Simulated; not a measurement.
Start from this file.

```xyz
40
Lattice="8.0120 0.0000 0.0000 0.0000 8.0120 0.0000 0.0000 0.0000 8.0120" Properties=species:S:1:pos:R:3 pbc="T T T"
Ba    5.9829    2.0291    0.0000
Ba    6.0351    6.0351    4.0060
Ba    1.9769    1.9769    4.0060
Ba    6.0351    1.9769    4.0060
Ti    0.0000    0.0000    5.8378
Ti    4.0060    0.0000    6.0090
Ti    0.0000    4.0060    6.0090
Ti    0.0000    0.0000    2.1742
S     0.0000    0.0000    0.0000
O     4.0060    0.0000    0.0000
O     0.0000    4.0060    0.0000
O     0.0000    0.0000    4.0060
O     4.0060    6.0169    1.9127
O     4.0060    1.9951    6.0993
O     4.0060    1.9951    1.9127
O     0.0000    2.0109    2.0933
O     1.9951    4.0060    1.9127
O     6.0169    4.0060    1.9127
O     6.0169    4.0060    6.0993
O     6.0011    0.0000    2.0933
Ba    1.9769    6.0351    4.0060
Ba    2.0291    2.0291    0.0000
Ba    5.9829    5.9829    0.0000
Ba    2.0291    5.9829    0.0000
Ti    4.0060    4.0060    1.8318
Ti    0.0000    4.0060    2.0030
Ti    4.0060    0.0000    2.0030
Ti    4.0060    4.0060    6.1802
S     4.0060    4.0060    4.0060
O     0.0000    4.0060    4.0060
O     4.0060    0.0000    4.0060
O     4.0060    4.0060    0.0000
O     0.0000    2.0109    5.9187
O     0.0000    6.0011    2.0933
O     0.0000    6.0011    5.9187
O     4.0060    6.0169    6.0993
O     6.0011    0.0000    5.9187
O     2.0109    0.0000    5.9187
O     2.0109    0.0000    2.0933
O     1.9951    4.0060    6.0993
```

Question: What does this file describe?

Answer: Chemical formula Ba4Ti4SO11. It belongs to space group I4/mmm (No. 139) and has a body-centred tetragonal lattice. The cell comprises 2 formula units: 8 Ba, 8 Ti, 2 S, 22 O. Ba is coordinated by eleven O and one S in a cuboctahedral arrangement (2.75 to 2.92 Å to O, 2.87 Å to S). About every S there are four Ba and two Ti in a distorted octahedral arrangement (2.87 Å to Ba, 2.17 Å to Ti). O bonds to four Ba and two Ti in a distorted octahedral arrangement (2.75 to 2.92 Å to Ba, 1.83 to 2.01 Å to Ti). Ti takes two kinds of site: 4e with five O and one S in a distorted octahedral arrangement (1.83 to 2.01 Å to O, 2.17 Å to S); 4d with six O in an octahedral arrangement at 2.00 Å. The bonds build a three-dimensional framework.

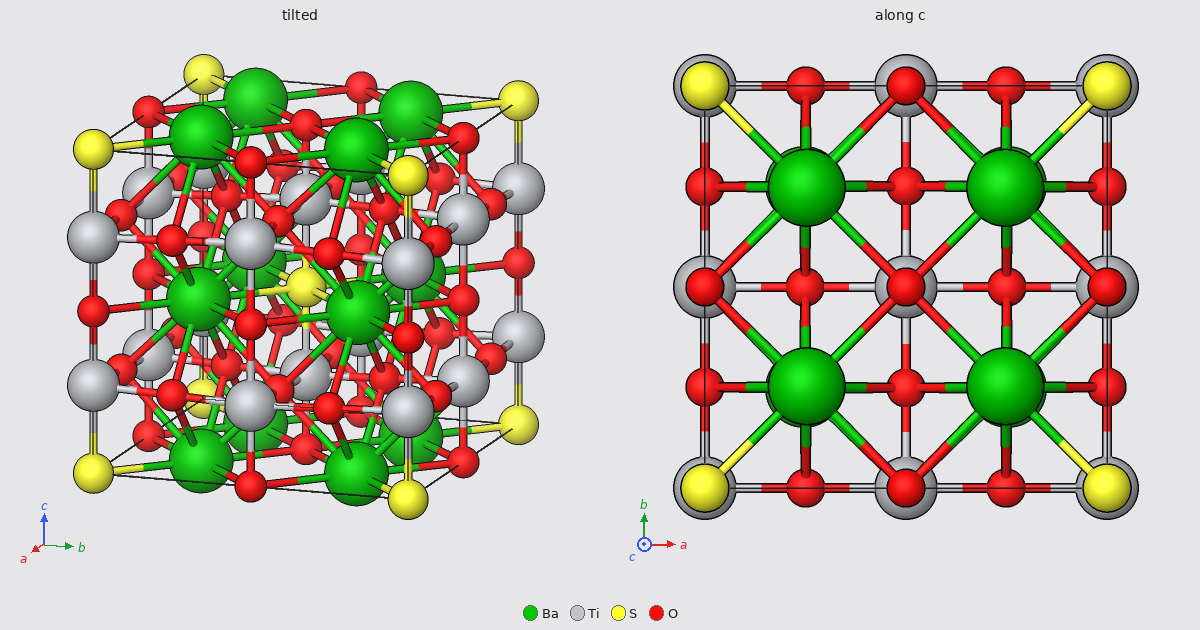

Ball-and-stick representation of a periodic structure, projected slightly off an axis and along the c axis. The wireframe shows the conventional unit cell. Colours: barium green, titanium light grey, sulfur yellow, oxygen red.

Its origin is a structure as deposited in the Crystallography Open Database, repeated into a supercell with a point defect put in. The atoms were relaxed in a fixed cell with DFT, PBE, plane-wave PAW, scalar-relativistic.

At this level of theory the cell isn't at rest (compressed, at 12 GPa), so its distances can differ from those at equilibrium, the more so the softer the solid.

The run behind this (20 atoms in its input) took 74 s (wall time) on one thread of Intel Xeon Platinum 8488C (Sapphire Rapids), with a peak memory of 0.77 GiB. The command was `dft run input.yaml --threads 1 --pin off --max-ram 3072MiB --backend cpu --events-out ev --progress --plain --runs-dir out`. The host was shared, and the program was a development build.
